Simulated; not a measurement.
**Two runs on AlNi**

System: AlNi (Pm, 2 atoms in the cell).
Method of run A: DFT PBEsol, scalar-relativistic, plane waves, PAW, PAW set soft_1, no spin polarisation.

The structure derives from a Materials Project entry. Text and figures count atoms from 1; the logs count them from 0 in places.

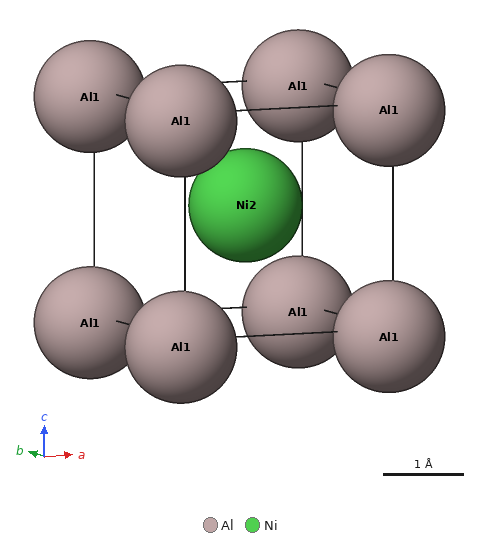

Figure 1. The input geometry (spheres-only view of the cell of the calculation, seen slightly off an axis; atoms are numbered from 1 in the order of the input).

### The input, run A
```yaml
crystal:
  lattice:
    - [2.0211996418, -2.021145931, 0.0]
    - [2.0211996418, 2.021145931, 0.0]
    - [0.0, 0.0, 2.8688666946]
  atoms:
    - { symbol: Al, position: [-0.0199414354, 0.0, -0.0331141214] }
    - { symbol: Ni, position: [0.5091671398, 0.5, 0.5152226646] }
basis:
  ecutwfc: 520.0
kpoints:
  mp_grid: { grid: [16, 16, 16] }
hamiltonian:
  xc: pbesol
  pseudopotentials: { kind: paw, paw: { folder: soft_1 } }
scf:
  occupations: { method: gaussian, width: 0.15 }
output:
  forces: true
  stress: true
  eigenvalues: true
```

Command:
```bash
dft run input.yaml --threads 4 --pin off --max-ram 8192MiB --backend cpu --events-out ev --progress --plain --runs-dir out
```

Hardware: 4 threads of Intel Xeon (Granite Rapids), 32 GiB of memory available, shared host.

### Output, shortened to warnings, some set-up lines, iterations and results (run A)
```
Warning: 1 symmetry operations that the atoms keep within the bar at which the run's group was sought (crystal.symmetry.tolerance 1.0e-5, or twice it) were not taken beside the 1 unitary ones that the detection took (of a slab, those that keep its plane). If the more symmetric cell is meant, write the vectors of crystal.lattice to more decimals, or, with the positions in fractional coordinates, …
Warning: [file] the record states the generating functional pbe (its physics header spells it `PBE`), which answers neither for hamiltonian.xc's functional nor for the pbesol family's — results may be inconsistent (PPs are generated against a specific XC)
Warning: [file] the record states the generating functional pbe (its physics header spells it `PBE`), which answers neither for hamiltonian.xc's functional nor for the pbesol family's — results may be inconsistent (PPs are generated against a specific XC)
Basis set: ecut = 520 eV, 619 PW (Γ), exchange–correlation on 48×48×48 points (8 copies of the dense FFT grid, shifted against one another)
Symmetry: 1 space group operations
k-points: 2052 of 4096 (time reversal used)
Initial density: superposition of atomic densities (chi_scale 0.1, normalization cell, long waves kept (reshape's long-wave potential 0.00 eV rms))
[...]
SCF iter   1: F=—  HF=-6331.178048 eV  |F-HF|=—  |Δ(HF+E_count)|=         —  Δρ=7.86e-2  dr2=1.49e0  ethr=3.10e-3  ⟨swp⟩=4.1  Hψ=136559  notcnv=0
SCF iter   2: F=—  HF=-6331.015976 eV  |F-HF|=—  |Δ(HF+E_count)|=   1.62e-1  Δρ=5.88e-2  dr2=8.88e-1  ethr=3.10e-3  ⟨swp⟩=2.0  Hψ=55550  notcnv=0  defer=583
SCF iter   3: F=—  HF=-6330.814615 eV  |F-HF|=—  |Δ(HF+E_count)|=   2.01e-1  Δρ=2.08e-2  dr2=9.30e-2  ethr=3.10e-3  ⟨swp⟩=2.0  Hψ=39053  notcnv=0  defer=583
SCF iter   4: F=—  HF=-6330.798394 eV  |F-HF|=—  |Δ(HF+E_count)|=   1.62e-2  Δρ=5.44e-3  dr2=3.83e-3  ethr=4.43e-4  ⟨swp⟩=2.0  Hψ=55019  notcnv=0  defer=535
SCF iter   5: F=—  HF=-6330.798348 eV  |F-HF|=—  |Δ(HF+E_count)|=   4.62e-5  Δρ=9.50e-4  dr2=1.16e-4  ethr=1.82e-5  ⟨swp⟩=2.4  Hψ=42833  notcnv=0  defer=532
SCF iter   6: F=—  HF=-6330.798308 eV  |F-HF|=—  |Δ(HF+E_count)|=   4.04e-5  Δρ=2.61e-4  dr2=1.32e-5  ethr=5.51e-7  ⟨swp⟩=2.4  Hψ=50146  notcnv=0  defer=532
SCF iter   7: F=—  HF=-6330.798286 eV  |F-HF|=—  |Δ(HF+E_count)|=   2.15e-5  Δρ=4.61e-5  dr2=4.16e-7  ethr=6.31e-8  ⟨swp⟩=2.4  Hψ=43655  notcnv=0  defer=532
SCF iter   8: F=-6330.798286 eV  HF=-6330.798286 eV  |F-HF|=2.47e-9  |Δ(HF+E_count)|=   6.21e-8  Δρ=3.56e-6  dr2=1.97e-9  ethr=4.76e-10  ⟨swp⟩=6.1  Hψ=141921  notcnv=0
SCF 1 converged in 8 iterations: F = -6330.798286 eV  dr2 = 1.97e-9
SCF converged after 8 iterations
Free energy (F): -6330.798286 eV
Harris-Foulkes:  -6330.798286 eV  (|F-HF|=2.47e-9)
Internal energy: -6330.789773 eV  (E = F + TS)
E sigma→0 (E₀):  -6330.794030 eV
Entropy (-TS):   -0.008513 eV (-4.256 meV/atom)
Fermi energy:    14.072710 eV
--- Per-component energies (eV) ---
  E_band       = -334.240094
  E_kinetic    = 369.296597
  E_local      = -3722.749603  (includes V_loc(G=0)·N_el)
  E_nonlocal   = -104.760373
  E_hartree    = 1953.492699
  E_xc         = -151.783647
  E_vxc        = -177.609650  (∫ρ·V_xc dr)
  E_paw        = -2081.488497  (= ΣΔE_a)
  E_vpaw       = -605.399513  (= ΣTr[D̂ρ^β])
  E_aug_tail   = 0.000405  (compensation charges beyond the density's cutoff)
  E_ewald      = -2593.013783
  E_core_change = 0.216428  (= ΣΔE_core)
  E_smearing   = -0.008513  (= −TS)
  E_closure    = 0.000000  (closes the sum)
  Σ components = -6330.798286   (vs F -6330.798286, Δ=0.00e0)
--- Forces (eV/Å), atoms counted from 1 ---
  atom   1  Al     0.38854480    -0.38862888     0.88229892
  atom   2  Ni    -0.38854735     0.38863143    -0.88230435
  max |Σ_I F_I| component: 5.43e-6 eV/Å
--- Stress (GPa, compression-positive) ---
        2.233851       0.206540       1.237768
        0.206540       2.240813      -1.237977
        1.237768      -1.237977       1.047561
  P = ⅓ Tr σ = 1.8407 GPa (18.407 kbar)
```

The input of run B differs as follows (lines with − go, lines with + come):
```diff
+  ecutrho_ratio: 2
+  max_iter: 75
```

How does run B compare with run A?

The free energy of run B is 0.49 meV per atom lower, which comes mainly from the change of cutoff or grids; a solver setting shouldn't move a converged energy. The number of SCF iterations is the same.

### Output, shortened to warnings, some set-up lines, iterations and results (run B)
```
Warning: 1 symmetry operations that the atoms keep within the bar at which the run's group was sought (crystal.symmetry.tolerance 1.0e-5, or twice it) were not taken beside the 1 unitary ones that the detection took (of a slab, those that keep its plane). If the more symmetric cell is meant, write the vectors of crystal.lattice to more decimals, or, with the positions in fractional coordinates, …
Warning: basis.ecutrho_ratio = 2 (ecutrho = 1040 eV) is below the records' recommended 1680 eV
Warning: [file] the record states the generating functional pbe (its physics header spells it `PBE`), which answers neither for hamiltonian.xc's functional nor for the pbesol family's — results may be inconsistent (PPs are generated against a specific XC)
Warning: [file] the record states the generating functional pbe (its physics header spells it `PBE`), which answers neither for hamiltonian.xc's functional nor for the pbesol family's — results may be inconsistent (PPs are generated against a specific XC)
Basis set: ecut = 520 eV, 619 PW (Γ), exchange–correlation on 36×36×36 points (8 copies of the dense FFT grid, shifted against one another)
Symmetry: 1 space group operations
k-points: 2052 of 4096 (time reversal used)
Initial density: superposition of atomic densities (chi_scale 0.1, normalization cell, long waves kept (reshape's long-wave potential 0.00 eV rms))
[...]
SCF iter   1: F=—  HF=-6331.178964 eV  |F-HF|=—  |Δ(HF+E_count)|=         —  Δρ=7.86e-2  dr2=1.49e0  ethr=3.10e-3  ⟨swp⟩=4.1  Hψ=136562  notcnv=0
SCF iter   2: F=—  HF=-6331.017014 eV  |F-HF|=—  |Δ(HF+E_count)|=   1.62e-1  Δρ=5.89e-2  dr2=8.88e-1  ethr=3.10e-3  ⟨swp⟩=2.0  Hψ=55550  notcnv=0  defer=583
SCF iter   3: F=—  HF=-6330.815585 eV  |F-HF|=—  |Δ(HF+E_count)|=   2.01e-1  Δρ=2.08e-2  dr2=9.29e-2  ethr=3.10e-3  ⟨swp⟩=2.0  Hψ=39053  notcnv=0  defer=583
SCF iter   4: F=—  HF=-6330.799392 eV  |F-HF|=—  |Δ(HF+E_count)|=   1.62e-2  Δρ=5.43e-3  dr2=3.82e-3  ethr=4.43e-4  ⟨swp⟩=2.0  Hψ=55023  notcnv=0  defer=535
SCF iter   5: F=—  HF=-6330.799351 eV  |F-HF|=—  |Δ(HF+E_count)|=   4.13e-5  Δρ=9.55e-4  dr2=1.17e-4  ethr=1.82e-5  ⟨swp⟩=2.3  Hψ=42398  notcnv=0  defer=533
SCF iter   6: F=—  HF=-6330.799310 eV  |F-HF|=—  |Δ(HF+E_count)|=   4.10e-5  Δρ=2.61e-4  dr2=1.32e-5  ethr=5.56e-7  ⟨swp⟩=2.4  Hψ=49832  notcnv=0  defer=533
SCF iter   7: F=—  HF=-6330.799275 eV  |F-HF|=—  |Δ(HF+E_count)|=   3.45e-5  Δρ=4.65e-5  dr2=4.21e-7  ethr=6.31e-8  ⟨swp⟩=2.3  Hψ=43725  notcnv=0  defer=533
SCF iter   8: F=-6330.799275 eV  HF=-6330.799275 eV  |F-HF|=2.38e-9  |Δ(HF+E_count)|=   6.23e-8  Δρ=3.61e-6  dr2=1.99e-9  ethr=4.76e-10  ⟨swp⟩=6.1  Hψ=141963  notcnv=0
SCF 1 converged in 8 iterations: F = -6330.799275 eV  dr2 = 1.99e-9
SCF converged after 8 iterations
Free energy (F): -6330.799275 eV
Harris-Foulkes:  -6330.799275 eV  (|F-HF|=2.38e-9)
Internal energy: -6330.790762 eV  (E = F + TS)
E sigma→0 (E₀):  -6330.795019 eV
Entropy (-TS):   -0.008513 eV (-4.257 meV/atom)
Fermi energy:    14.072641 eV
--- Per-component energies (eV) ---
  E_band       = -334.240884
  E_kinetic    = 369.290829
  E_local      = -3722.737132  (includes V_loc(G=0)·N_el)
  E_nonlocal   = -104.741886
  E_hartree    = 1953.505926
  E_xc         = -151.781765
  E_vxc        = -177.607235  (∫ρ·V_xc dr)
  E_paw        = -2081.503743  (= ΣΔE_a)
  E_vpaw       = -605.428352  (= ΣTr[D̂ρ^β])
  E_aug_tail   = -0.025636  (compensation charges beyond the density's cutoff)
  E_ewald      = -2593.013783
  E_core_change = 0.216428  (= ΣΔE_core)
  E_smearing   = -0.008513  (= −TS)
  E_closure    = -0.000000  (closes the sum)
  Σ components = -6330.799275   (vs F -6330.799275, Δ=0.00e0)
--- Forces (eV/Å), atoms counted from 1 ---
  atom   1  Al     0.38865145    -0.38873545     0.88266292
  atom   2  Ni    -0.38865451     0.38873849    -0.88266742
  max |Σ_I F_I| component: 4.51e-6 eV/Å
--- Stress (GPa, compression-positive) ---
        2.278763       0.206886       1.236051
        0.206886       2.285710      -1.236261
        1.236051      -1.236261       1.092574
  P = ⅓ Tr σ = 1.8857 GPa (18.857 kbar)
settings of this run that can trade accuracy for cost: basis.ecutrho_ratio < 4. Do not mix this run's numbers with those of runs without the same settings; the input reference describes each key
```

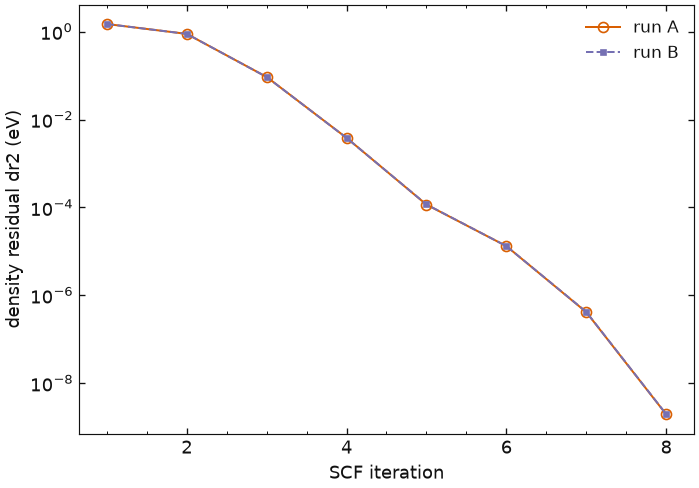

Figure 2. Convergence of the two runs: density residual dr2 against the SCF iteration. Run A takes 8 iterations in all, and run B takes 8.

### The two runs side by side

```tsv
quantity	run A	run B
outcome	converged	converged
free energy per atom (eV)	−3165.3991	−3165.3996
energy per atom, smearing taken to zero (eV)	−3165.3970	−3165.3975
gap on the mesh (eV)	0.00	0.00
pressure (GPa)	1.84	1.89
largest force (eV/Å)	1.039	1.040
SCF iterations	8	8
irreducible k-points	2052	2052
plane waves at Γ	619	619
wall time (shared host)	12 s	11 s
```

For run A: Warnings: near-symmetries of the structure were not used; the PAW datasets were made with another functional. The run has no spin polarisation, so a magnetic state may lie lower. For run B: A setting was made wrong on purpose: a density cutoff below the usual four times the waves' (`basis.ecutrho_ratio`). It hardly changed the energy here: the run converged to that of the sound run within 1 meV per atom. Warnings: the cutoff is below the recommended one; near-symmetries of the structure were not used; the PAW datasets were made with another functional.
